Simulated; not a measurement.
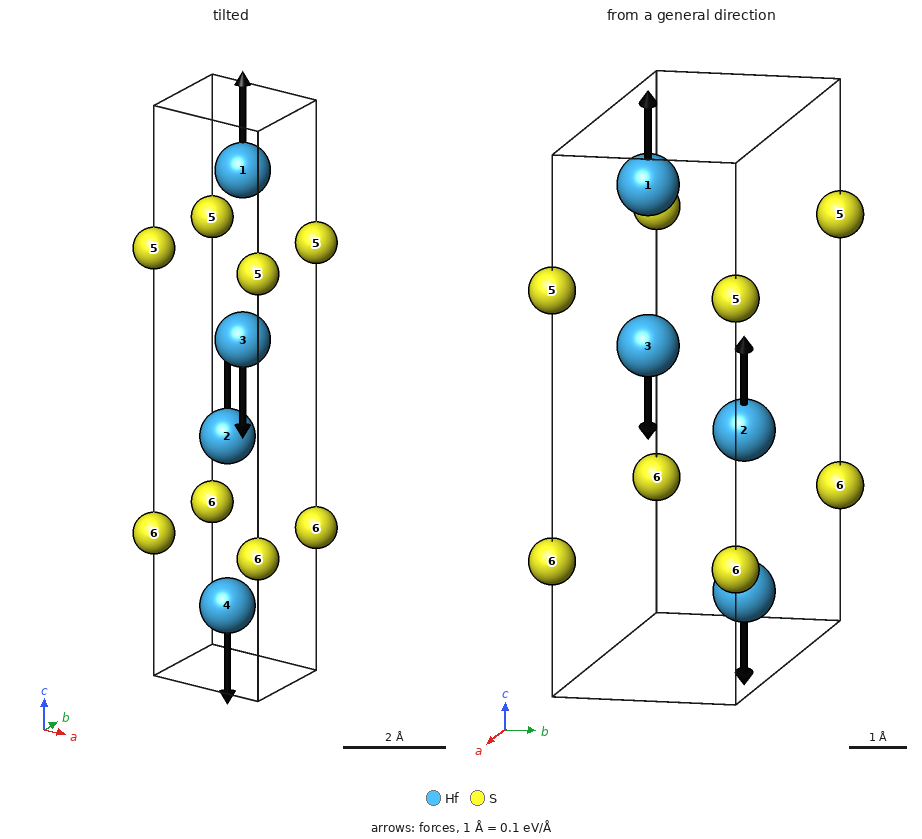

Spheres-only representation of a periodic structure, projected slightly off an axis and from a general direction. The simulation cell is outlined; an atom on or near a face, edge or corner is repeated at each equivalent position. The arrows are the computed forces on the atoms.

System: Hf2S. Run with DFT PBEsol, scalar-relativistic, plane waves, PAW and these settings: a basis cut at 420 eV, an 18×18×4 k-point grid, Gaussian smearing of 0.15 eV, no spin polarisation.

Question: Is this an equilibrium geometry?

Answer: No. The atoms still feel forces of up to about 0.15 eV/Å, above a usual threshold of 0.01 to 0.03 eV/Å.

Question: Which atom is pushed hardest?

Answer: All Hf atoms, about 0.15 eV/Å.

Provenance: a structure listed in the Materials Project. The cell was then strained or its atoms displaced on purpose. A calculation with the program used it as input.

Time and hardware: the PBEsol single point behind this (6 atoms in its input) took 10 s of wall time on 2 threads of Intel Xeon 6975P-C (Granite Rapids), with a peak memory of 0.87 GiB. The host was shared, so the time is rough. The program was a development build.
